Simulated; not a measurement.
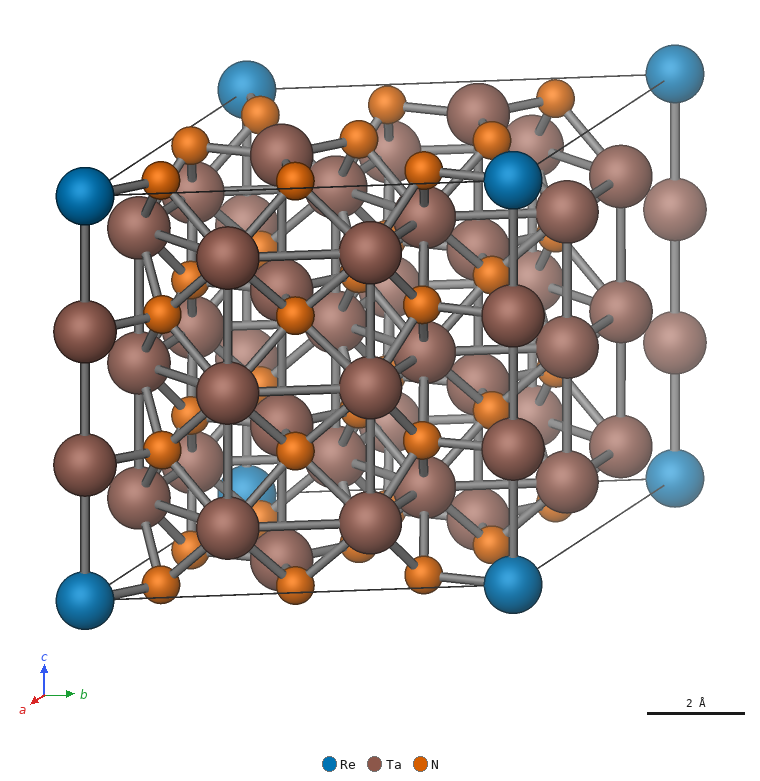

Fig. 1: The structure as given in the input (ball-and-stick view of the cell of the calculation, seen slightly off an axis). An atom can appear more than once, as a periodic image.

# Run report: Ta₂₆ReN₂₇, single-point calculation (part 1 of 2)

The run: single-point calculation of Ta₂₆ReN₂₇ (defect cell, 54 atoms in the cell). Method and program: DFT PBE, scalar-relativistic, plane waves, PAW, spin-polarised.

The structure derives from an entry of the Crystallography Open Database.

### What the program printed
```
Warning: checkpoint.read: spin seed differs: saved 432c6975bf3f…, current fabeab18c3a5…; the loaded state replaces the seed-built initial guess (but the starting_ns of a DFT+U solve that opens without the state's occupation matrices), so the run may converge into the producing seed's basin, or, where the symmetry group that follows from this deck's starting moments and starting_ns does not hold the saved magnetisation, lose that magnetisation at its first build. Where atoms have moved since the state was saved, this difference can also decide whether moments are moved with them. A self-consistent run of this deck without the state starts from its starting moments and, under a DFT+U term, its starting_ns
scf.n_extra_bands = 20 over 244 filled bands (N_el = 488.0): the run solves 264 bands
Engine: dft, aarch64-unknown-linux-gnu
Pseudopotentials: kind: paw
Pseudopotential: Re, paw, valence charge 15, recommended cutoff 420 eV (normal), Re.paw
Pseudopotential: Ta, paw, valence charge 13, recommended cutoff 420 eV (normal), Ta.paw
Pseudopotential: N, paw, valence charge 5, recommended cutoff 420 eV (normal), N.paw
Functional definition: PBE
  parameter kappa = 0.804
  parameter beta = 0.06672455060314922
  exchange = pbe_x(kappa = kappa, mu = beta*pi^2/3)
  correlation = pbe_c(beta = beta)
Crystal: 54 atoms, lattice volume = 610.759 Å³
Basis set: ecut = 420 eV, 11873 PW (Γ), exchange–correlation on 128×128×120 points (8 copies of the dense FFT grid, shifted against one another)
Bands: 264, of which v1, the nominal top of the filled ones, is band 244 counted from 1 (243 counted from 0)
Symmetry: 1 space group operations
Space group: P1 (ITA 1), of the structure as read, at distance tolerance 8.5e-5 Å
k-points: 10 of 18 (time reversal used)
Non-local potential: Re, projectors of the file, l = 0: 3, l = 1: 2, l = 2: 2, l = 3: 1
Non-local potential: Ta, projectors of the file, l = 0: 3, l = 1: 2, l = 2: 2, l = 3: 1
Non-local potential: N, projectors of the file, l = 0: 2, l = 1: 2, l = 2: 1
PAW form: soft (Blöchl's): semilocal exchange-correlation on the pseudo side does not see the compensation charge
PAW one-centre angular grid: Re, 590 points (default); XC on 64 Gauss nodes
PAW one-centre angular grid: Ta, 590 points (default); XC on 64 Gauss nodes
PAW one-centre angular grid: N, 110 points (default); XC on 64 Gauss nodes
Initial density: read from a saved state, or passed on in memory by an earlier SCF of this step, an earlier step, the calling program or the single point that the run made first
Stability of the state it starts from, as read at its close in the collinear treatment: not read negative (Ritz values of 1 − χ₀K, real part plus size of imaginary part, from 0.13 to 0.33, by its mixing steps under no symmetry); its run was given moments
Initial wavefunctions: pseudopotential atomic-orbital guess
Functional: x = pbe(κ = 0.804, μ = 0.2195149727645171), c = pbe(β = 0.06672455060314922)
iter 1 solved again at ethr=3.60e-8 eV; its pass at ethr=3.10e-3 eV (dr2=1.76e-4 eV) is discarded
SCF iter   1: F=—  HF=-279534.417693 eV  |F-HF|=—  |Δ(HF+E_count)|=         —  Δρ=2.97e-7 (↑2.66e-7 ↓2.97e-7)  dr2=4.34e-9  dr2_m=2.71e-12  M=0.000 μB ∫|m|=0.000 μB  β_m=0.30  ethr=3.60e-8  ⟨swp⟩=4.4  Hψ=38484  notcnv=0
eigensolver tolerance schedule: the retry pair's looser diagonalisation over-reported the residual by 40496.00 of it (diagonalisation noise at 0.89 of the residual, at the tolerance the schedule requests for it); recorded, not acted on — ethr = c·dr2/N_el stays at c = 1.0e-1
preconditioner: auto → Kerker (q_TF=auto, 2.628 Å⁻¹)  [metal: Δε(μ)=0.024 eV  Ē_g=8.580 eV  σ=0.050 eV  W_gap=0.26  n_scr=198 (ndim 8)  ℏωp=24.8 eV  f_vac=0.000  D(μ)=17.25/eV (n_scr^D=132)]
spin=Collinear: Kerker preconditioning applied to the charge; magnetization (m = ρ↑ − ρ↓) channel mixes plain (no charge-response kernel on spin).
SCF iter   2: F=—  HF=-279534.418416 eV  |F-HF|=—  |Δ(HF+E_count)|=   7.23e-4  Δρ=1.68e-7 (↑1.40e-7 ↓1.68e-7)  dr2=1.35e-9  dr2_m=2.65e-12  M=0.000 μB ∫|m|=0.000 μB  β_m=0.35  ethr=1.00e-12  ⟨swp⟩=8.8  Hψ=20191  notcnv=0
SCF iter   3: F=-279534.418416 eV  HF=-279534.418416 eV  |F-HF|=5.82e-11  |Δ(HF+E_count)|=  1.16e-10  Δρ=7.58e-8 (↑7.58e-8 ↓5.70e-8)  dr2=1.42e-10  dr2_m=2.56e-12  M=0.000 μB ∫|m|=0.000 μB  ethr=1.00e-12  ⟨swp⟩=1.0  Hψ=11072  notcnv=0
SCF 1 converged in 3 iterations: F = -279534.418416 eV  dr2 = 1.42e-10
  greatest PAW one-centre occupation: 1.000 electrons in one spin orbital (limit 2), on the Re atom at site 0 (counted from 0), in its partial waves of l = 0
NSCF: frozen V_eff on 10 k-points
SCF converged after 3 iterations
Magnetization: 0.0001 μB (244.0000 up, 244.0000 down)
Absolute magnetization: 0.0001 μB (∫|ρ↑−ρ↓|, with the PAW one-centre terms)
Spin contamination: 0.0000 ħ² per cell (⟨S²⟩ above its minimum at these occupations)
Per-site moments (μB) at R_I (Å): [(2.223546158310146e-5, 0.8258763526180163), (1.70803761982433e-6, 0.8400110254132286), (1.681342923490637e-6, 0.8400088743360986), (-6.494558981478808e-8, 0.840499761449345), (3.8363879415539617e-7, 0.8455408575048448), (3.81485155648129e-7, 0.8455810084159195), (-9.399031998143165e-8, 0.8416911424629646), (2.1798956773006498e-7, 0.8425202669599713), (2.210352445013817e-7, 0.842521651782179), (7.118763195423584e-7, 0.8897013776854334), (4.532583214520535e-7, 0.8919678839810852), (7.115166360274863e-7, 0.8895093188121299), (7.051185243279761e-7, 0.8892735718407543), (4.4765414392267845e-7, 0.8917122601129073), (7.092147466229049e-7, 0.8895215681371768), (7.122603251466297e-7, 0.8894623954826197), (4.438425118128473e-7, 0.8911123078373201), (7.13298935897043e-7, 0.8895622505081154), (7.146038060051602e-7, 0.8896345209763875), (4.479112666872816e-7, 0.8913817996300263), (7.167383351365512e-7, 0.8896497900657334), (7.07529329630061e-7, 0.8895001178802097), (4.5376867874295773e-7, 0.8919670662990478), (7.102718619591494e-7, 0.8896245797225019), (7.093676395910058e-7, 0.889358233116691), (4.4618325399289005e-7, 0.891540178078809), (7.080334727249534e-7, 0.889309314162979), (7.122235706261465e-8, 0.840499761449345), (2.9079587487787564e-8, 0.8455948823889508), (2.9770058151122877e-8, 0.8456535816181096), (9.290913961706675e-8, 0.8416911424629646), (1.3574401137920647e-7, 0.8426397724252281), (1.3602508112939776e-7, 0.8426949854482639), (1.8482113129588733e-7, 0.8260960114066669), (3.514568887795766e-8, 0.8402301705098041), (3.589711598646462e-8, 0.8402965404945972), (1.738347951680489e-7, 0.8259341924666043), (3.589639535391631e-8, 0.8400110254132286), (3.571116620732348e-8, 0.8400088743360986), (6.927887173125898e-8, 0.8410681931697933), (2.771053260700034e-8, 0.8456338612849204), (2.9883678563085925e-8, 0.8456954903009275), (8.855534708346045e-8, 0.8418130714024051), (1.379419475384282e-7, 0.8425202669599713), (1.3840590244483859e-7, 0.842521651782179), (7.064416487948467e-8, 0.8410408141692198), (2.9498344050858265e-8, 0.8455408575048448), (2.8858401815033328e-8, 0.8455810084159195), (8.971858654936828e-8, 0.8418053229252737), (1.3714282901404922e-7, 0.8425844417987474), (1.372014321757813e-7, 0.8427218705046929), (1.7611670081316252e-7, 0.8258763526180163), (3.617261021097254e-8, 0.8400157597912833), (3.635673168748367e-8, 0.8402178723089504)]
Free energy (F): -279534.418416 eV
Harris-Foulkes:  -279534.418416 eV  (|F-HF|=5.82e-11)
Internal energy: -279534.396857 eV  (E = F + TS)
E sigma→0 (E₀):  -279534.407637 eV
Entropy (-TS):   -0.021559 eV (-0.399 meV/atom)
Fermi energy:    19.989258 eV
--- Per-component energies (eV) ---
  E_band       = -1970.063197
  E_kinetic    = 13664.693179
  E_local      = -18621.686709  (includes V_loc(G=0)·N_el)
  E_nonlocal   = 1658.046140
  E_hartree    = 6330.314727
  E_xc         = -7737.788918
  E_vxc        = -7715.363633  (∫ρ·V_xc dr)
  E_paw        = -230420.752816  (= ΣΔE_a)
  E_vpaw       = -3616.389197  (= ΣTr[D̂ρ^β])
  E_aug_tail   = 0.007548  (compensation charges beyond the density's cutoff)
  E_ewald      = -44407.230009
  E_smearing   = -0.021559  (= −TS)
  E_closure    = 0.000000  (closes the sum)
  Σ components = -279534.418416   (vs F -279534.418416, Δ=0.00e0)
--- Forces (eV/Å), atoms counted from 1 ---
  atom   1  Re     0.00039812     0.00620606     0.01530250
  atom   2  Ta    -0.00125570     0.00082123     0.00721049
  atom   3  Ta    -0.00050236    -0.00883982     0.01187996
  atom   4  Ta     0.01533264    -0.00644884    -0.01449278
  atom   5  Ta    -0.00277598    -0.00198904    -0.01705658
  atom   6  Ta    -0.00133142     0.01273533     0.00277694
  atom   7  Ta     0.00732350     0.00565611    -0.00967360
  atom   8  Ta    -0.01483257    -0.00482836    -0.00463770
  atom   9  Ta    -0.01291823    -0.01046461     0.00211300
  atom  10  Ta     0.02279625     0.00918398    -0.00333886
  atom  11  Ta     0.00097320    -0.02052557     0.00567428
  atom  12  Ta     0.02530100     0.00623512     0.00254115
  atom  13  Ta    -0.01866294    -0.00171909    -0.00446755
  atom  14  Ta     0.01609992    -0.00831918     0.00154650
  atom  15  Ta    -0.01214844     0.00077174     0.00387235
  atom  16  Ta    -0.01222472    -0.02625864    -0.00363084
  atom  17  Ta    -0.02262349    -0.00346032    -0.00073991
  atom  18  Ta    -0.01074058    -0.02278483     0.00754898
  atom  19  Ta    -0.00486565     0.02450959    -0.00378963
  atom  20  Ta    -0.02317535     0.00337849     0.00122034
  atom  21  Ta    -0.01028898     0.02223147     0.00633373
  atom  22  Ta     0.02157851    -0.00891226    -0.00221132
  atom  23  Ta    -0.00877509     0.02637950     0.00086186
  atom  24  Ta     0.01660390    -0.00476319     0.00397398
  atom  25  Ta    -0.00394159    -0.00350458    -0.01196327
  atom  26  Ta     0.01386204     0.00478088     0.00419723
  atom  27  Ta    -0.00773374    -0.00417794     0.01041739
  atom  28  N     -0.01931439     0.00429152     0.00338081
  atom  29  N      0.00515887     0.00440749     0.01234030
  atom  30  N      0.00933660     0.00611578    -0.00168221
  atom  31  N      0.00409976    -0.00408885     0.00328519
  atom  32  N     -0.01635132    -0.00521469     0.00945743
  atom  33  N     -0.01127991     0.00083514    -0.01102013
  atom  34  N     -0.03698884    -0.00213150    -0.00407281
  atom  35  N     -0.00912559     0.00147664     0.00054782
  atom  36  N     -0.00542799     0.00141631    -0.01540595
  atom  37  N      0.02194676     0.04224113    -0.00133362
  atom  38  N      0.00356584     0.01747936    -0.01069355
  atom  39  N      0.00302420     0.01490530    -0.00806955
  atom  40  N     -0.00059524    -0.00410696     0.00110179
  atom  41  N      0.01296608    -0.00960567     0.03581409
  atom  42  N      0.01073020    -0.00443013    -0.02003748
  atom  43  N     -0.01077693    -0.00105012     0.00094229
  atom  44  N      0.00798522     0.00239361     0.01012232
  atom  45  N      0.00348272     0.00263704    -0.00753303
  atom  46  N      0.00249309    -0.00037607     0.01091633
  atom  47  N      0.01901408     0.00534265     0.02481755
  atom  48  N      0.01251584     0.01341112    -0.02206740
  atom  49  N     -0.01186222     0.00514158     0.00594212
  atom  50  N      0.00452403    -0.00631357     0.00969756
  atom  51  N      0.00318452    -0.00100795    -0.00894386
  atom  52  N      0.02017703    -0.04127908    -0.01069167
  atom  53  N      0.00395926    -0.01653746    -0.00735389
  atom  54  N      0.00208621    -0.01184643    -0.01092908
  max |Σ_I F_I| component: 5.53e-7 eV/Å
--- Band table (eV; the first three rows and the last of 20) ---
  k-point 0 ↑: bands = ["-61.3755", "-49.5644", "-49.5421", "-49.5418", "-49.5413", "-49.5410", "-49.5359", "-49.5189", "-49.5143", "-49.5138", ... 54 levels left out ..., "-16.0709", "-16.0706", "-16.0234", "-16.0229", "-15.9239", "-15.9180", "-15.9175", "-15.8943", "-15.8869", "-15.8863", "-15.8615", "-15.8426", "-15.8305", "-15.8235", "-15.8030", "-15.7874", "-15.7872", "-15.7865", "-15.7863", "-15.7332", "-15.7255", "-15.7254", "-15.7182", "-15.7180", "-15.5935", "-15.5792", "-15.5791", "-15.5562", "-15.5561",
      "-15.5522", "-15.5520", "-15.5427", "-15.5425", "-15.5357", "-15.5355", "-15.5196", "-15.5189", "-15.4052", "-15.3881", "-15.3874", "-15.3685", "-15.2267", "-14.8966", "-14.8804", "1.4146", "2.8065", "2.8087", "2.8802", "2.8807", "2.9676", "3.0565", "3.2463", "3.3692", "3.3799", "3.3967", "3.5052", "3.5068", "3.6611", "3.6619", "3.6622", "3.6644", "3.6846", "3.6853", "3.6920", "3.6941", "3.7187", "3.7200", "3.7210", "3.7962",
      "4.1286", "4.1293", "10.4181", "11.4108", "11.4116", "11.4731", "11.4954", "11.4963", "11.6174", "11.6176", "11.6206", "11.6490", "11.6497", "11.6604", "11.6614", "11.6645", "11.6654", "11.7451", "11.8089", "11.8766", "11.9382", "11.9532", "11.9725", "12.0478", "12.0481", "12.0929", "12.0933", "12.8771", "12.8774", "12.8944", "12.8948", "12.9571", "12.9573", "12.9837", "12.9839", "13.0698", "13.0710", "13.0920", "13.0924", "13.1897",
      "13.1900", "13.2676", "13.2722", "13.2766", "13.6504", "13.7309", "13.7485", "13.7578", "13.7785", "13.8311", "13.8610", "13.8876", "14.0214", "14.0247", "14.0402", "14.0708", "14.4255", "14.4267", "14.7099", "14.7110", "14.7298", "14.7320", "14.7454", "14.7457", "14.7917", "14.7921", "14.8157", "14.8159", "14.8649", "14.8653", "14.8858", "15.0739", "15.0891", "15.0909", "15.1867", "15.1898", "15.2026", "15.2030", "15.2049", "15.2057",
      "15.3715", "15.7104", "15.7762", "15.8816", "16.1583", "16.4370", "17.1335", "17.1360", "17.1948", "17.1958", "17.2292", "17.2300", "17.3659", "17.3664", "17.6801", "17.6817", "17.7565", "17.8154", "17.8184", "17.8311", "17.8569", "17.8605", "17.8680", "17.8705", "17.8946", "17.9586", "17.9743", "18.7918", "18.7938", "19.8291", "20.0126", "20.1577", "20.1591", "20.6835", "20.6868", "20.7675", "20.7699", "20.9311", "21.0548", "21.3163",
      "21.3433", "21.3445", "21.3957", "21.3974", "21.4158", "21.4168", "21.4316", "21.4336", "21.4476", "21.4484", "21.5305"]
```

Time and hardware: a run of the calculation behind this (54 atoms in its input, 3 SCF iterations) took 16 min of wall time on 8 threads of Arm Neoverse V2, with a peak memory of 8.2 GiB. Command: `dft run input.yaml --threads 8 --pin off --max-ram 16384MiB --backend cpu --events-out ev --progress --plain --runs-dir out`. The host was shared, and the program was a development build.
